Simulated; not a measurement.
**What a change does: single-point calculation on Ru**

System: Ru (P6₃/mmc, 4 atoms in the cell).
Method of run 1: DFT, PBE, plane waves, PAW, no spin polarisation.

The structure derives from an entry of the Crystallography Open Database. Text and figures count atoms from 1; the logs count them from 0 in places.

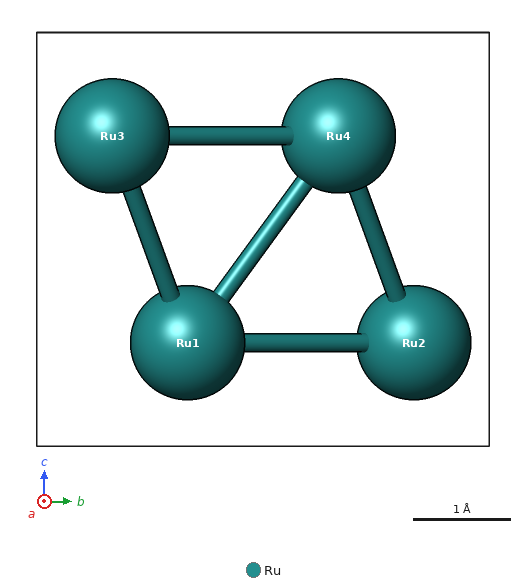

Fig. 1: The structure (ball-and-stick view of the cell of the calculation, along the a axis; atoms are numbered from 1 in the order of the input). Near neighbours in the crystal (not all of them lie inside the picture): Ru has 12 Ru at 2.65 to 2.71 Å.

### The input, run 1
```yaml
crystal:
  lattice:
    - [2.70756445, 0.0, 0.0]
    - [-2.70756445, 4.68964403, 0.0]
    - [0.0, 0.0, 4.28749881]
  atoms:
    - { symbol: Ru, position: [0.3333, 0.33335, 0.25] }
    - { symbol: Ru, position: [0.3333, 0.83335, 0.25] }
    - { symbol: Ru, position: [0.6666, 0.16665, 0.75] }
    - { symbol: Ru, position: [0.6666, 0.66665, 0.75] }
  symmetry: { tolerance: 0.0003 }
kpoints:
  mp_grid: { grid: [10, 5, 5], shift: [0, 0, 0] }
magnetization:
  spin_polarized: false
scf:
  occupations: { method: fermi_dirac, width: 0.1233 }
hamiltonian:
  pseudopotentials: { kind: paw }
  xc: pbe
basis:
  ecutwfc: 420
output:
  forces: true
  stress: true
  eigenvalues: true
  write_density: true
  write_potential: true
  elf: true
  volumetric_format: npy
```

Command:
```bash
dft run input.yaml --threads 1 --pin off --max-ram 2560MiB --backend cpu --events-out ev --progress --plain --runs-dir out
```

Hardware: 1 thread of an x86-64 CPU, shared host.

### Output, shortened to warnings, some set-up lines, iterations and results (run 1)
```
Basis set: ecut = 420 eV, 1057 PW (Γ), exchange–correlation on 40×80×60 points (8 copies of the dense FFT grid, shifted against one another)
Symmetry: 16 space group operations
k-points: 54 of 250
Initial density: superposition of atomic densities (neutral atoms: chi_scale 0, normalization atom), corrected by the library's trained network
[...]
SCF iter   1: F=—  HF=-23514.825131 eV  |F-HF|=—  |Δ(HF+E_count)|=         —  Δρ=6.32e-3  dr2=4.31e-3  ethr=1.77e-3  ⟨swp⟩=5.1  Hψ=7292  notcnv=0
SCF iter   2: F=—  HF=-23514.830801 eV  |F-HF|=—  |Δ(HF+E_count)|=   5.67e-3  Δρ=3.74e-3  dr2=1.58e-3  ethr=6.74e-6  ⟨swp⟩=2.0  Hψ=3903  notcnv=0
SCF iter   3: F=—  HF=-23514.832977 eV  |F-HF|=—  |Δ(HF+E_count)|=   2.18e-3  Δρ=2.41e-4  dr2=9.64e-6  ethr=2.47e-6  ⟨swp⟩=2.0  Hψ=2918  notcnv=0
SCF iter   4: F=—  HF=-23514.832911 eV  |F-HF|=—  |Δ(HF+E_count)|=   6.55e-5  Δρ=9.93e-5  dr2=2.08e-6  ethr=1.51e-8  ⟨swp⟩=2.1  Hψ=3801  notcnv=0
SCF iter   5: F=-23514.832912 eV  HF=-23514.832912 eV  |F-HF|=8.74e-9  |Δ(HF+E_count)|=   6.79e-7  Δρ=1.08e-5  dr2=4.75e-8  ethr=3.25e-9  ⟨swp⟩=2.7  Hψ=3940  notcnv=0
SCF iter   6: F=-23514.832912 eV  HF=-23514.832912 eV  |F-HF|=6.22e-10  |Δ(HF+E_count)|=   4.17e-9  Δρ=2.74e-6  dr2=2.28e-9  ethr=7.42e-11  ⟨swp⟩=5.4  Hψ=12116  notcnv=0
SCF 1 converged in 6 iterations: F = -23514.832912 eV  dr2 = 2.28e-9
SCF converged after 6 iterations
Free energy (F): -23514.832912 eV
Harris-Foulkes:  -23514.832912 eV  (|F-HF|=6.22e-10)
Internal energy: -23514.649109 eV  (E = F + TS)
E sigma→0 (E₀):  -23514.741010 eV
Entropy (-TS):   -0.183803 eV (-45.951 meV/atom)
Fermi energy:    23.486427 eV
--- Per-component energies (eV) ---
  E_band       = -215.900350
  E_kinetic    = 2057.441030
  E_local      = -5041.390057  (includes V_loc(G=0)·N_el)
  E_nonlocal   = 1371.909826
  E_hartree    = 1620.082723
  E_xc         = -762.728079
  E_vxc        = -957.645325  (∫ρ·V_xc dr)
  E_paw        = -13842.768246  (= ΣΔE_a)
  E_vpaw       = -886.383170  (= ΣTr[D̂ρ^β])
  E_aug_tail   = -0.000775  (compensation charges beyond the density's cutoff)
  E_ewald      = -8917.195530
  E_smearing   = -0.183803  (= −TS)
  E_closure    = -0.000000  (closes the sum)
  Σ components = -23514.832912   (vs F -23514.832912, Δ=0.00e0)
--- Forces (eV/Å), atoms counted from 1 ---
  atom   1  Ru     0.00000000    -0.00109887     0.00000000
  atom   2  Ru     0.00000000    -0.00109887     0.00000000
  atom   3  Ru    -0.00000000     0.00109887     0.00000000
  atom   4  Ru    -0.00000000     0.00109887     0.00000000
  max |Σ_I F_I| component: 3.47e-18 eV/Å
--- Stress (GPa, compression-positive) ---
        5.062742      -0.000000       0.000000
       -0.000000       5.067633       0.000000
        0.000000       0.000000       1.807953
  P = ⅓ Tr σ = 3.9794 GPa (39.794 kbar)
```

For run 2 the input was changed thus:
```diff
-  mp_grid: { grid: [10, 5, 5], shift: [0, 0, 0] }
+  mp_grid: { grid: [8, 4, 4], shift: [0, 0, 0] }
+  mixing: { algorithm: anderson, beta: 0.1 }
+  algorithm: density_mixing
-  ecutwfc: 420
+  ecutwfc: "400 eV"
```

How does run 2 compare with run 1?

The free energy of run 2 is 6.0 meV per atom lower, the joint effect of these numerical settings. The pressure goes from 3.98 to 3.77 GPa. The SCF takes 9 iterations against 6. The irreducible k-points go from 54 to 39. The plane waves at Γ go from 1057 to 1003.

### Output, shortened to warnings, some set-up lines, iterations and results (run 2)
```
Warning: basis.ecutwfc = 400 eV is below the records' recommended 420 eV, and the density's cutoff is lower with it unless basis.ecutrho_ratio is high enough to keep the records' density cutoff: compare with a run at a higher cutoff
Basis set: ecut = 400 eV, 1003 PW (Γ), exchange–correlation on 36×72×60 points (8 copies of the dense FFT grid, shifted against one another)
Symmetry: 16 space group operations
k-points: 39 of 128
Initial density: superposition of atomic densities (neutral atoms: chi_scale 0, normalization atom), corrected by the library's trained network
[...]
SCF iter   1: F=—  HF=-23514.850023 eV  |F-HF|=—  |Δ(HF+E_count)|=         —  Δρ=7.68e-3  dr2=6.85e-3  ethr=1.77e-3  ⟨swp⟩=5.1  Hψ=5369  notcnv=0
SCF iter   2: F=—  HF=-23514.852331 eV  |F-HF|=—  |Δ(HF+E_count)|=   2.31e-3  Δρ=7.06e-3  dr2=5.84e-3  ethr=1.07e-5  ⟨swp⟩=2.0  Hψ=2705  notcnv=0  κ⁻¹=1.0e0(r=1)
SCF iter   3: F=—  HF=-23514.857129 eV  |F-HF|=—  |Δ(HF+E_count)|=   4.80e-3  Δρ=9.45e-4  dr2=2.47e-4  ethr=9.13e-6  ⟨swp⟩=2.0  Hψ=2159  notcnv=0  κ⁻¹=2.1e-4(r=2)
SCF iter   4: F=—  HF=-23514.857116 eV  |F-HF|=—  |Δ(HF+E_count)|=   1.36e-5  Δρ=8.26e-4  dr2=1.87e-4  ethr=3.86e-7  ⟨swp⟩=2.0  Hψ=1865  notcnv=0  κ⁻¹=1.1e-4(r=3)
SCF iter   5: F=—  HF=-23514.857143 eV  |F-HF|=—  |Δ(HF+E_count)|=   2.69e-5  Δρ=4.59e-4  dr2=4.06e-5  ethr=2.92e-7  ⟨swp⟩=2.0  Hψ=2351  notcnv=0  κ⁻¹=2.8e-6(r=4)
SCF iter   6: F=—  HF=-23514.857091 eV  |F-HF|=—  |Δ(HF+E_count)|=   5.13e-5  Δρ=2.13e-4  dr2=1.88e-5  ethr=6.34e-8  ⟨swp⟩=2.0  Hψ=2769  notcnv=0  κ⁻¹=1.4e-7(r=5)
SCF iter   7: F=—  HF=-23514.857092 eV  |F-HF|=—  |Δ(HF+E_count)|=   1.63e-7  Δρ=1.65e-4  dr2=1.06e-5  ethr=2.95e-8  ⟨swp⟩=2.0  Hψ=2810  notcnv=0  κ⁻¹=2.2e-8(r=6)
SCF iter   8: F=—  HF=-23514.857093 eV  |F-HF|=—  |Δ(HF+E_count)|=   1.14e-6  Δρ=4.77e-5  dr2=8.63e-7  ethr=1.66e-8  ⟨swp⟩=3.0  Hψ=3188  notcnv=0  κ⁻¹=2.2e-8(r=7)
SCF iter   9: F=-23514.857093 eV  HF=-23514.857093 eV  |F-HF|=1.35e-8  |Δ(HF+E_count)|=   2.77e-7  Δρ=9.47e-6  dr2=3.00e-8  ethr=1.56e-10  ⟨swp⟩=6.3  Hψ=10243  notcnv=0
SCF 1 converged in 9 iterations: F = -23514.857093 eV  dr2 = 3.00e-8
SCF converged after 9 iterations
Stability not checked: this state was not tested for a lower state beside it, because the mixer in use, unlike msr1, does not test its closes by its own steps (another_mixer; see scf.mixing.algorithm and scf.lower_state_search)
Free energy (F): -23514.857093 eV
Harris-Foulkes:  -23514.857093 eV  (|F-HF|=1.35e-8)
Internal energy: -23514.725540 eV  (E = F + TS)
E sigma→0 (E₀):  -23514.791316 eV
Entropy (-TS):   -0.131553 eV (-32.888 meV/atom)
Fermi energy:    23.437345 eV
--- Per-component energies (eV) ---
  E_band       = -216.722886
  E_kinetic    = 2056.972171
  E_local      = -5039.997006  (includes V_loc(G=0)·N_el)
  E_nonlocal   = 1371.538215
  E_hartree    = 1619.270501
  E_xc         = -762.712833
  E_vxc        = -957.626406  (∫ρ·V_xc dr)
  E_paw        = -13842.600376  (= ΣΔE_a)
  E_vpaw       = -886.136590  (= ΣTr[D̂ρ^β])
  E_aug_tail   = -0.000683  (compensation charges beyond the density's cutoff)
  E_ewald      = -8917.195530
  E_smearing   = -0.131553  (= −TS)
  E_closure    = -0.000000  (closes the sum)
  Σ components = -23514.857093   (vs F -23514.857093, Δ=0.00e0)
--- Forces (eV/Å), atoms counted from 1 ---
  atom   1  Ru     0.00000000    -0.00113243     0.00000000
  atom   2  Ru     0.00000000    -0.00113243     0.00000000
  atom   3  Ru    -0.00000000     0.00113243     0.00000000
  atom   4  Ru    -0.00000000     0.00113243     0.00000000
  max |Σ_I F_I| component: 3.47e-18 eV/Å
--- Stress (GPa, compression-positive) ---
        3.843072      -0.000000       0.000000
       -0.000000       3.848268       0.000000
        0.000000       0.000000       3.605100
  P = ⅓ Tr σ = 3.7655 GPa (37.655 kbar)
```

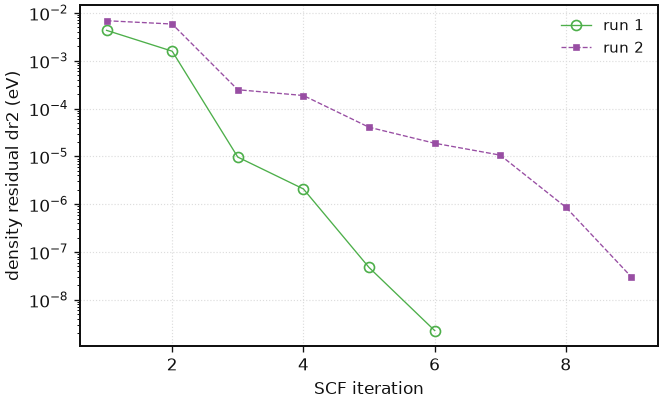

Fig. 2: Convergence of the two runs: density residual dr2 against the SCF iteration. Run 1 takes 6 iterations in all, and run 2 takes 9.

### The two runs side by side

| quantity | run 1 | run 2 |
| --- | --- | --- |
| outcome | converged | converged |
| free energy per atom (eV) | −5878.7082 | −5878.7143 |
| energy per atom, smearing taken to zero (eV) | −5878.6853 | −5878.6978 |
| pressure (GPa) | 3.98 | 3.77 |
| largest force (eV/Å) | 0.001 | 0.001 |
| SCF iterations | 6 | 9 |
| irreducible k-points | 54 | 39 |
| plane waves at Γ | 1057 | 1003 |
| wall time (shared host) | 6.4 s | 5.8 s |

For run 2: Warnings: the cutoff is below the recommended one.
